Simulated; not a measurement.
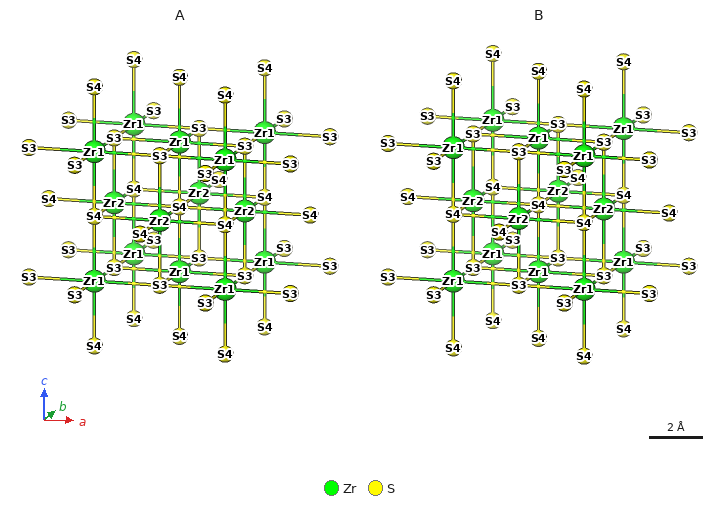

Two geometries of solid ZrS (set up in Fm-3m): one is the relaxed structure, the other was perturbed away from it. Style: ball-and-stick. Shown: the conventional cell (2 times the calculation's cell), slightly off an axis. Lengths and directions refer to the drawn axes.

Level of theory: DFT r2SCAN, scalar-relativistic, plane waves, PAW. Set-up: plane-wave cutoff 500 eV; k-point mesh 14 × 14 × 10; occupations gaussian; smearing width 0.1 eV; no spin polarisation.

Which one is perturbed?

Answer. Structure A is the perturbed one. Strain along c alone, −3.0 %, is applied. Symmetry leaves the atoms no freedom, so this is a single point. Among the bonded contacts that change: S–Zr 2.612 → 2.534 to 2.612 Å. The space group (tolerance 0.01 Å) goes from Fm-3m (No. 225) to I4/mmm (No. 139). The energy rises by 17.2 meV per atom. Pressure: −0.1 GPa before, 4.9 GPa after. The principal stresses (compression positive) are 11.9 GPa along c and 1.4 GPa across it. All forces vanish by symmetry.

Timing: two of the runs behind this (r2SCAN single point; inputs of 4 atoms) took 26 s of wall time each, on one thread of Intel Xeon 6975P-C (Granite Rapids). The hosts were shared, so the times are rough. The program was a development build.
